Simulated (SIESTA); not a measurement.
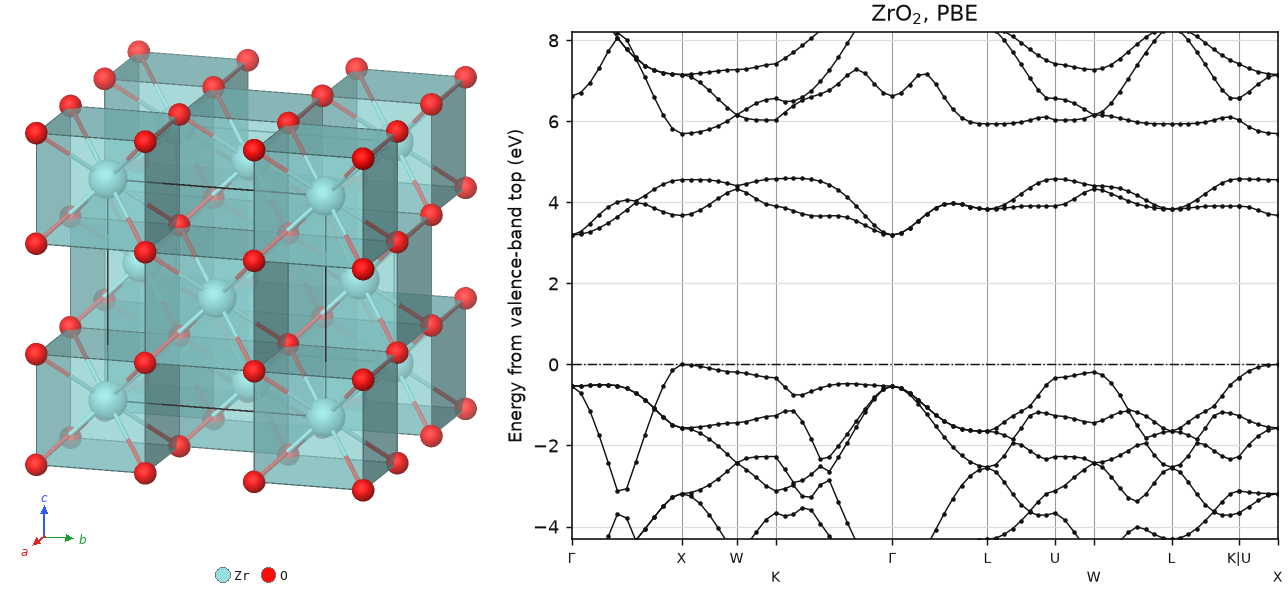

What does this figure show?

Band structure of fluorite-type ZrO$_{2}$, space group Fm-3m (No. 225), 3 atoms in the primitive cell (cubic a = 5.090 Å), beside the structure. Computed with SIESTA: PBE, PseudoDojo 0.4 standard (PBE files), no spin polarisation, no spin-orbit coupling, 9×9×9 k mesh, Fermi-Dirac smearing of 0.05 eV. Energies are counted from the top of the valence band.

A wide-gap semiconductor or insulator. The gap along this path is 3.19 eV and indirect, from the valence-band top at X to the conduction-band bottom at Γ; the smallest direct gap is 3.68 eV, at X. The top valence level at X is a single band, not degenerate (spin aside). The top valence band spans 1.6 eV and the lowest conduction band 1.1 eV. The direct gaps are 3.68 eV at X, 4.24 eV at K and 5.48 eV at L.

The basis of atomic orbitals isn't converged, which shifts gaps and empty levels. LDA, GGA and most meta-GGA functionals understate gaps. The cell is at 9 GPa in this functional and basis. The usual form of ZrO2 is monoclinic (baddeleyite).

The PBE band structure behind this (3 atoms in its input) took 68 s on one thread of Intel Xeon 6975P-C (Granite Rapids). Command: `siesta < ZrO2.fdf > ZrO2.out 2>&1`. The host was shared with other jobs, which can slow a run.
